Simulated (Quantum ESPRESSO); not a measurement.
## Relaxation of cell and atoms of BaFeO3 (part 2 of 2)

Continued. System: BaFeO3 (Pm-3m, 5 atoms in the cell). Method: Kohn-Sham DFT of a periodic cell, PBEsol, GBRV 1.5 PBEsol, spin-polarised (Quantum ESPRESSO 7.5); cutoff 870.76 eV, 5×5×5 k-mesh, fermi-dirac of 0.05 eV, collinear spins. The structure derives from an entry of the Crystallography Open Database.

## Log, continued
```
 ------ SPIN UP ------------

          k = 0.0000 0.0000 0.0000 (  3119 PWs)   bands (ev):

   -76.1897 -42.3264 -42.3264 -42.3264 -11.6122  -5.1005  -4.1179  -4.1179
     3.1004   3.1004   3.1004   9.2205   9.2205   9.2205   9.9790   9.9790
     9.9790  10.9974  10.9974  10.9974  11.5710  11.5710  12.4615  12.4615
    12.4615  18.0219  18.0219  21.6994  21.7104  21.7104  21.7104  24.8618
    25.4214  25.4799

          k = 0.0000 0.0000 0.2135 (  3094 PWs)   bands (ev):

   -76.1897 -42.3271 -42.3263 -42.3263 -11.5036  -5.2511  -4.1763  -4.0953
     3.2359   3.2359   3.4400   8.0583   9.0004   9.0004   9.5041   9.5041
     9.9916  10.6060  11.1894  11.3482  11.3482  11.5789  12.4399  12.4399
    13.2691  18.8341  18.9263  21.7837  22.4125  22.4125  22.6480  24.6919
    24.8368  25.4055

          k = 0.0000 0.0000 0.4269 (  3106 PWs)   bands (ev):

   -76.1898 -42.3283 -42.3262 -42.3262 -11.3112  -5.6454  -4.0833  -4.0584
     3.4845   3.4845   3.9886   6.7967   8.4469   8.4469   9.2090   9.2090
    10.0122  10.0778  10.3841  11.3963  11.3963  11.5836  12.6813  12.6813
    14.1853  20.2381  20.8827  21.9229  23.5768  23.6188  23.6188  24.3957
    24.8880  25.0294

          k = 0.0000 0.2135 0.2135 (  3107 PWs)   bands (ev):

   -76.1898 -42.3271 -42.3270 -42.3262 -11.4052  -5.2596  -4.2818  -4.1021
     3.1806   3.3777   3.6852   7.7458   8.0707   8.9138   8.9812   9.1229
     9.8664  10.5505  11.1002  11.6908  11.6965  11.7691  12.3184  12.4779
    14.0815  19.3588  19.7548  22.4189  22.4571  22.5367  23.6826  24.5373
    24.7424  25.1316

          k = 0.0000 0.2135 0.4269 (  3117 PWs)   bands (ev):

   -76.1898 -42.3282 -42.3269 -42.3261 -11.2328  -5.4524  -4.2642  -4.0991
     3.3428   3.6399   3.7693   6.6670   7.7920   8.3017   8.4150   8.8991
     9.7611  10.5460  10.9448  11.3702  11.7772  12.3909  12.4887  12.6014
    14.9960  20.5527  21.6133  22.6003  22.8992  23.6504  23.8222  24.2755
    24.9100  25.0122

          k = 0.0000 0.4269 0.4269 (  3127 PWs)   bands (ev):

   -76.1899 -42.3281 -42.3281 -42.3259 -11.0983  -5.0541  -4.5232  -4.2885
     3.2566   3.4030   3.9321   6.3896   6.8754   7.4043   8.3428   8.3549
     9.5161  11.3041  11.6154  12.1386  12.2015  12.2198  12.2779  12.7653
    16.1835  21.3296  22.1728  23.0098  23.6897  23.7498  23.7981  24.0637
    24.6480  25.0007

          k = 0.2135 0.2135 0.2135 (  3113 PWs)   bands (ev):

   -76.1898 -42.3270 -42.3269 -42.3269 -11.3162  -5.2147  -4.2323  -4.2323
     3.0741   3.0741   4.0963   7.4816   7.9466   7.9466   9.0332   9.0332
     9.0701  11.1776  11.1776  11.4278  11.7032  12.1346  12.1346  14.0378
    14.0378  20.0067  20.0067  22.2319  22.8153  22.8153  24.0584  24.7796
    24.8166  25.0997

          k = 0.2135 0.2135 0.4269 (  3127 PWs)   bands (ev):

   -76.1899 -42.3281 -42.3268 -42.3268 -11.1619  -5.2688  -4.3081  -4.1493
     2.8880   3.2183   3.9434   6.6085   7.6945   7.7959   8.2079   9.0293
     9.1130  10.8978  11.2961  11.4550  12.1368  12.2083  12.6657  13.9251
    15.2197  20.9399  21.5556  22.6680  22.7294  23.0271  23.9341  24.3448
    25.0071  25.2529

          k = 0.2135 0.4269 0.4269 (  3113 PWs)   bands (ev):

   -76.1899 -42.3280 -42.3280 -42.3266 -11.0413  -4.8891  -4.4365  -4.2639
     2.7000   2.7815   3.4323   6.3895   6.8610   7.8379   8.1331   8.7295
     8.9293  11.4273  11.6809  12.0707  12.3727  12.6219  12.6847  14.4076
    16.1778  21.4212  21.8960  22.2480  22.5313  23.1779  23.9333  24.3992
    25.1833  25.3902

          k = 0.4269 0.4269 0.4269 (  3121 PWs)   bands (ev):

   -76.1900 -42.3278 -42.3278 -42.3278 -10.9456  -4.5496  -4.2848  -4.2848
     2.1205   2.1205   2.4880   6.1570   6.8565   6.8565   8.7437   9.0705
     9.0705  12.0209  12.0209  12.2068  12.8948  13.0701  13.0701  16.1577
    16.1577  20.8779  20.8926  20.8926  23.3471  23.3471  24.2369  24.7105
    25.1610  25.1610

 ------ SPIN DOWN ----------

          k = 0.0000 0.0000 0.0000 (  3119 PWs)   bands (ev):

   -72.9907 -39.2306 -39.2306 -39.2306 -11.5689  -4.8592  -3.8155  -3.8155
     3.1623   3.1623   3.1623   9.3596   9.3596   9.3596  11.3552  11.3552
    11.3552  12.6135  12.6135  12.6135  12.7412  12.7412  12.7412  14.0976
    14.0976  18.1131  18.1131  21.9221  21.9221  21.9221  21.9960  24.8729
    25.4574  26.1635

          k = 0.0000 0.0000 0.2135 (  3094 PWs)   bands (ev):

   -72.9907 -39.2317 -39.2305 -39.2305 -11.4635  -5.0079  -3.8885  -3.7923
     3.2998   3.2998   3.5148   8.5594   9.1554   9.1554  10.7877  10.7877
    10.9415  11.7735  12.2041  12.2041  12.6389  13.6106  13.6106  14.1061
    15.1526  18.9553  19.0138  21.9400  22.5924  22.5925  22.9636  24.7430
    24.9773  25.4458

          k = 0.0000 0.0000 0.4269 (  3106 PWs)   bands (ev):

   -72.9908 -39.2335 -39.2303 -39.2303 -11.2776  -5.3972  -3.8174  -3.7542
     3.5527   3.5527   4.0703   7.5249   8.6411   8.6411  10.3865  10.5175
    10.5175  10.7418  11.7011  11.7011  12.6805  14.1141  14.4265  14.4265
    16.1106  20.4076  20.9725  21.9730  23.6494  23.7436  23.7436  24.5284
    24.9266  25.3946

          k = 0.0000 0.2135 0.2135 (  3107 PWs)   bands (ev):

   -72.9908 -39.2316 -39.2316 -39.2303 -11.3680  -5.0157  -3.9981  -3.8060
     3.2571   3.4402   3.7569   8.0760   8.7521   9.1072  10.0115  10.2969
    11.0580  11.4537  11.5575  12.3508  13.5452  13.5777  13.7280  14.6052
    15.7898  19.4980  19.8508  22.5923  22.6009  22.6546  24.0324  24.6068
    24.8647  25.1708

          k = 0.0000 0.2135 0.4269 (  3117 PWs)   bands (ev):

   -72.9908 -39.2334 -39.2314 -39.2302 -11.2013  -5.2018  -3.9986  -3.8053
     3.4171   3.6988   3.8453   7.2888   8.4065   8.7623   9.1797  10.0476
    10.9153  10.9206  11.4167  12.0563  13.5188  14.3481  14.3726  14.7152
    16.7466  20.7187  21.7057  22.6815  22.9948  23.7716  23.8940  24.3910
    24.9854  25.0874

          k = 0.0000 0.4269 0.4269 (  3127 PWs)   bands (ev):

   -72.9909 -39.2332 -39.2332 -39.2300 -11.0707  -4.7943  -4.2644  -4.0116
     3.3297   3.4737   3.9683   6.8765   7.8760   8.1973   9.0473   9.3812
    10.0356  11.6633  11.9641  12.5885  14.3028  14.3278  14.4940  14.9770
    17.8506  21.4707  22.2477  23.0866  23.8451  23.8569  23.8754  24.1422
    24.7029  25.0505

          k = 0.2135 0.2135 0.2135 (  3113 PWs)   bands (ev):

   -72.9908 -39.2315 -39.2315 -39.2315 -11.2815  -4.9702  -3.9462  -3.9462
     3.1559   3.1559   4.1434   7.7378   8.6245   8.6245   9.9976  10.0869
    10.0869  11.7966  11.9880  11.9880  13.7332  13.8859  13.8859  15.7745
    15.7745  20.1311  20.1311  22.3065  22.9736  22.9736  24.2877  24.8549
    25.0753  25.1338

          k = 0.2135 0.2135 0.4269 (  3127 PWs)   bands (ev):

   -72.9909 -39.2333 -39.2313 -39.2313 -11.1321  -5.0168  -4.0443  -3.8590
     2.9775   3.3039   3.9875   7.1536   8.3611   8.4583   9.0147  10.1156
    10.2460  11.4956  11.7753  11.9869  13.9404  14.3837  14.4842  15.7262
    16.9538  21.0886  21.6504  22.7611  22.8455  23.1556  24.0334  24.4193
    25.0471  25.2908

          k = 0.2135 0.4269 0.4269 (  3113 PWs)   bands (ev):

   -72.9909 -39.2331 -39.2331 -39.2311 -11.0146  -4.6299  -4.1740  -3.9878
     2.7962   2.8750   3.5019   6.7763   7.8654   8.5339   8.9419   9.8420
    10.0925  11.8161  12.0919  12.5325  14.5373  14.5831  14.6503  16.2248
    17.8452  21.5116  22.0191  22.3795  22.6645  23.2604  23.9943  24.4378
    25.2199  25.4099

          k = 0.4269 0.4269 0.4269 (  3121 PWs)   bands (ev):

   -72.9910 -39.2329 -39.2329 -39.2329 -10.9207  -4.2881  -4.0151  -4.0151
     2.2274   2.2274   2.5903   6.3559   7.8652   7.8652   9.8676  10.3062
    10.3062  12.4258  12.4258  12.5988  14.9181  14.9595  14.9595  17.8239
    17.8239  20.9857  20.9990  20.9990  23.4229  23.4229  24.2854  24.7293
    25.1913  25.1913

     the Fermi energy is    13.5953 ev

!    total energy              =    -417.32706301 Ry
     estimated scf accuracy    <          1.2E-12 Ry
     smearing contrib. (-TS)   =      -0.00117980 Ry
     internal energy E=F+TS    =    -417.32588321 Ry

     The total energy is F=E-TS. E is the sum of the following terms:
     one-electron contribution =    -184.65804697 Ry
     hartree contribution      =     121.80353119 Ry
     xc contribution           =     -78.55565786 Ry
     ewald contribution        =    -275.91570958 Ry

     total magnetization       =     3.09 Bohr mag/cell
     absolute magnetization    =     3.20 Bohr mag/cell

     convergence has been achieved in  16 iterations

     negative rho (up, down):  4.272E-02 4.253E-02

     Forces acting on atoms (cartesian axes, Ry/au):

     atom    1 type  1   force =     0.00000000    0.00000000    0.00000000
     atom    2 type  2   force =     0.00000000    0.00000000    0.00000000
     atom    3 type  3   force =     0.00000000    0.00000000    0.00000000
     atom    4 type  3   force =     0.00000000    0.00000000    0.00000000
     atom    5 type  3   force =     0.00000000    0.00000000    0.00000000

     Total force =     0.000000     Total SCF correction =     0.000000

     Computing stress (Cartesian axis) and pressure

     negative rho (up, down):  4.272E-02 4.253E-02
          total   stress  (Ry/bohr**3)                   (kbar)     P=      200.13
   0.00136046   0.00000000   0.00000000          200.13        0.00        0.00
   0.00000000   0.00136046   0.00000000            0.00      200.13        0.00
   0.00000000   0.00000000   0.00136046            0.00        0.00      200.13

=------------------------------------------------------------------------------=
   JOB DONE.
=------------------------------------------------------------------------------=
```

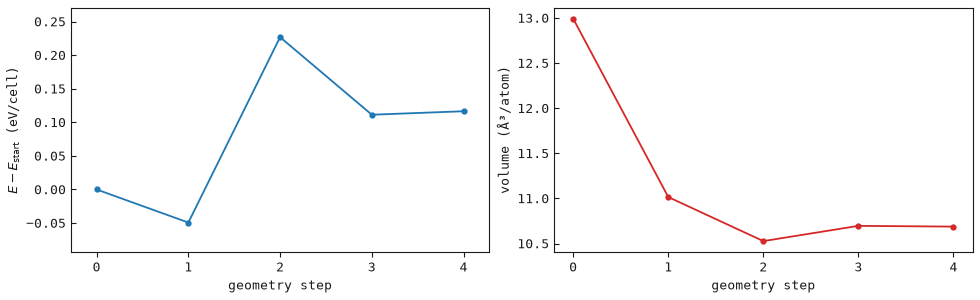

Progress of the relaxation, step by step (steps are counted from 0).

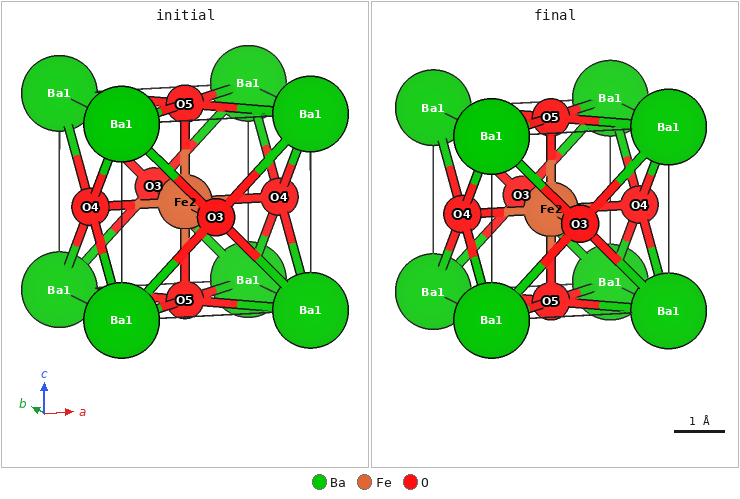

Before (left) and after (right) the relaxation, at one scale (ball-and-stick view of the cell of the calculation, seen slightly off an axis). The energy rises by 0.116 eV per cell of the calculation in 4 geometry steps. All forces vanish by symmetry, so only the cell relaxes. The atoms keep their places relative to the cell (all moves are under 0.005 Å). The volume changes by −17.7 %, with a = b = c 4.020 → 3.767 Å (−6.3 %). Among the contacts that change: Ba1–O3 2.843 → 2.663 Å, Fe2–O3 2.010 → 1.883 Å. The space group stays Pm-3m (No. 221). (Atoms are counted from 1 in the order of the input.)

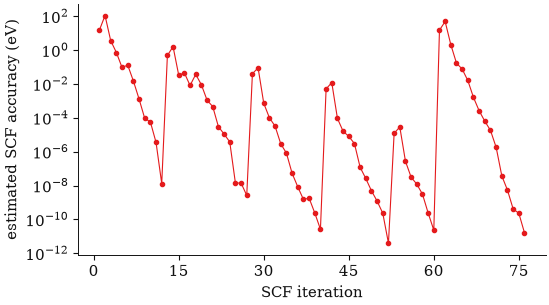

Convergence of the self-consistent field: estimated SCF accuracy against the iteration. The field takes 76 iterations in all.

The run was set up as follows.

## Input
```
&CONTROL
  calculation = 'vc-relax'
  prefix = 'pwscf'
  outdir = './tmp'
  pseudo_dir = './pseudo'
  tprnfor = .true.
  tstress = .true.
  disk_io = 'low'
  nstep = 40
  forc_conv_thr = 0.0004
  etot_conv_thr = 1d-05
/
&SYSTEM
  ibrav = 0
  A = 4.02
  nat = 5
  ntyp = 3
  ecutwfc = 64
  ecutrho = 515
  nbnd = 34
  occupations = 'smearing'
  smearing = 'fd'
  degauss = 0.00367493
  nspin = 2
  starting_magnetization(1) = 0
  starting_magnetization(2) = 0.1875
  starting_magnetization(3) = 0
/
&ELECTRONS
  conv_thr = 1d-09
  electron_maxstep = 120
  mixing_beta = 0.3
/
&IONS
  ion_dynamics = 'bfgs'
/
&CELL
  cell_dynamics = 'bfgs'
  press = 200
  press_conv_thr = 0.3
/
ATOMIC_SPECIES
Ba   137.3270 ba_pbesol_v1.uspp.F.UPF
Fe    55.8450 fe_pbesol_v1.5.uspp.F.UPF
O     15.9990 o_pbesol_v1.2.uspp.F.UPF
CELL_PARAMETERS alat
   1.0000000000    0.0000000000    0.0000000000
   0.0000000000    1.0000000000    0.0000000000
   0.0000000000    0.0000000000    1.0000000000
ATOMIC_POSITIONS alat
Ba     0.0000000000    0.0000000000    0.0000000000
Fe     0.5000000000    0.5000000000    0.5000000000
O      0.5000000000    0.0000000000    0.5000000000
O      0.0000000000    0.5000000000    0.5000000000
O      0.5000000000    0.5000000000    0.0000000000
K_POINTS automatic
5 5 5 0 0 0
```

Launched with:
```bash
OMP_NUM_THREADS=1 mpirun -n 2 pw.x -nk 2 -in pw.in > pw.out
```

## Results in brief

| quantity | value |
| --- | --- |
| outcome | converged |
| space group (tolerance 0.01 Å) | Pm-3m (221) |
| electrons treated | 44 |
| free energy | −5678.0240 eV |
| Fermi energy | 13.595 eV |
| gap on the k-point mesh | none (metallic) |
| net moment of the cell | 3.09 μB |
| integrated absolute moment | 3.20 μB |
| pressure | 20.01 GPa |
| final volume | 53.44 Å³ |
| largest force (length of the vector) at the end | under 0.001 eV/Å |
| final cell | a = 3.767 Å, b = 3.767 Å, c = 3.767 Å, α = 90.00°, β = 90.00°, γ = 90.00° |
| hardware | 2 threads of Arm Neoverse V2, 24 GiB of memory available, shared host |
| wall time | 4.1 min (CPU time 8.2 min) |
| peak memory | 0.8 GiB |

## Remarks

Notes on the run: negative rho. Points of doubt noted for this run: coarse mesh. The cell is under a pressure of 20 GPa at this level, so it is not at its volume of zero pressure.
